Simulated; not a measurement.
## Electronic structure of LuMg15O16 (cell charge +1, with a compensating background) (cell with a defect) in real space

```
CELL_PARAMETERS angstrom
4.25359 -4.25359 4.25359
-4.25359 4.25359 4.25359
-4.25359 -4.25359 -4.25359
ATOMIC_POSITIONS crystal
Lu 0.25000 0.75000 0.00000
Mg 0.50466 0.75000 0.74534
Mg 0.75000 0.75000 0.50000
Mg 0.99534 0.00466 0.00000
Mg 0.25000 0.00466 0.74534
Mg 0.99534 0.75000 0.25466
Mg 0.75000 0.25000 0.00000
Mg 0.50466 0.00466 0.50932
Mg 0.75932 0.00466 0.25466
Mg 0.99534 0.24068 0.74534
Mg 0.50466 0.49534 0.00000
Mg 0.25000 0.25000 0.50000
Mg 0.74068 0.49534 0.74534
Mg 0.50466 0.25932 0.25466
Mg 0.99534 0.49534 0.49068
Mg 0.25000 0.49534 0.25466
O 0.25000 0.00646 0.25646
O 0.50646 0.00646 0.00000
O 0.75000 0.00000 0.75000
O 0.00000 0.25000 0.25000
O 0.25000 0.25000 0.00000
O 0.00000 0.00000 0.50000
O 0.75000 0.50000 0.25000
O 0.50000 0.25000 0.75000
O 0.75000 0.25000 0.50000
O 0.99354 0.49354 0.00000
O 0.50646 0.75000 0.25646
O 0.25000 0.49354 0.74354
O 0.75000 0.75000 0.00000
O 0.50000 0.50000 0.50000
O 0.99354 0.75000 0.74354
O 0.25000 0.75000 0.50000
```

Method: DFT PBE, scalar-relativistic, plane waves, PAW.

The density is the valence pseudo-density of a PAW calculation; it isn't the true density close to the nuclei.

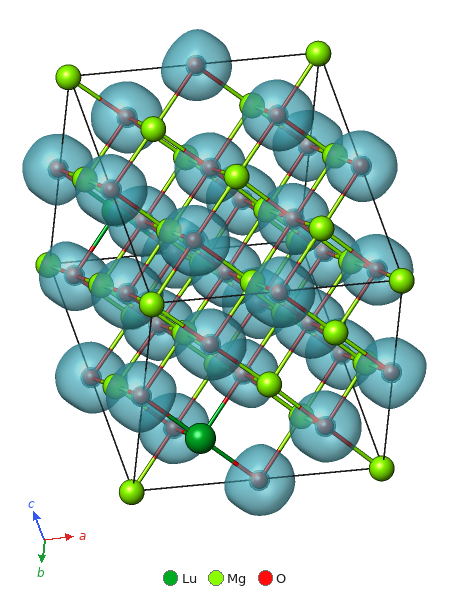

Figure 1. Isosurface of the ELF at 0.6 (cyan), seen at an oblique angle. Only the valence region is drawn (cores and ρ < 0.01 e/Å³ removed). Sticks mark near contacts.

Q: Describe the localisation domains.

A: The ELF exceeds this value in 16 regions wrapped around O (the valence shell of each), counted in one cell of 32 atoms. Regions shared between cells count once. Along the contacts the grid gives the following. Mg–O (2.07 Å): the ELF peaks at about 0.85 in the valence shell of O, 0.6 Å from its nucleus, and is about 0.30 at the midpoint (a closed-shell, largely ionic contact). Lu–O (2.18 Å): the ELF peaks at about 0.80 in the valence shell of O, 0.6 Å from its nucleus, and drops to about 0.15 between the two atoms: no shared electron pair shows on this line.

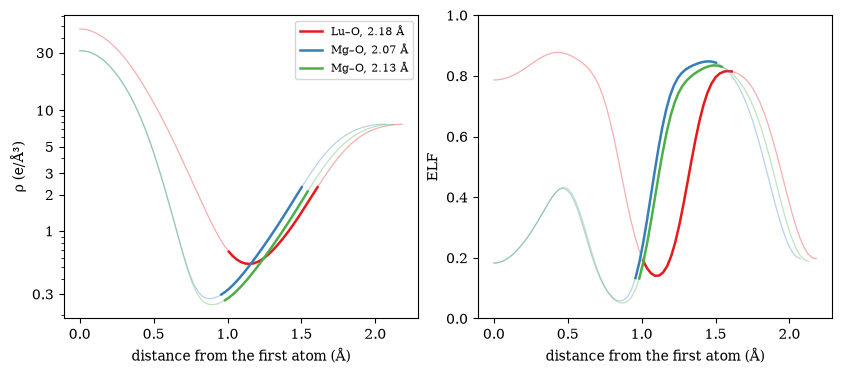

Figure 2. Valence electron density and ELF along straight lines between neighbouring atoms. Thin, pale parts lie inside the atomic spheres.

Q: Compare the contacts.

A: Lu–O (2.18 Å): the density is about 0.55 e/Å³ at the midpoint; the ELF peaks at about 0.80 in the valence shell of O, 0.6 Å from its nucleus, and drops to about 0.15 between the two atoms: no localised pair shows between them.
Mg–O (2.07 Å): ρ is about 0.36 e/Å³ halfway; the ELF peaks at about 0.85 in the valence shell of O, 0.6 Å from its nucleus, and is about 0.30 at the midpoint (a closed-shell, largely ionic contact).
Mg–O (2.13 Å): the density is about 0.32 e/Å³ at the midpoint; the ELF peaks at about 0.85 in the valence shell of O, 0.6 Å from its nucleus, and is about 0.30 at the midpoint: an ionic contact with no shared pair.

Q: Does the calculation give a band gap?

A: It is gapped, with a Kohn–Sham gap of 5.9 eV on the k-point mesh (the band edges may lie off the mesh, which would make the gap smaller).

Time and hardware: the PBE relaxation behind this (32 atoms in its input) took 3.7 s on 8 threads of Arm Neoverse V2, with a peak memory of 0.83 GiB. The command was `dft run input.yaml --threads 8 --pin off --max-ram 16384MiB --backend cpu --events-out ev --progress --plain --runs-dir out`. The host was shared, so the time is rough. The program was a development build.
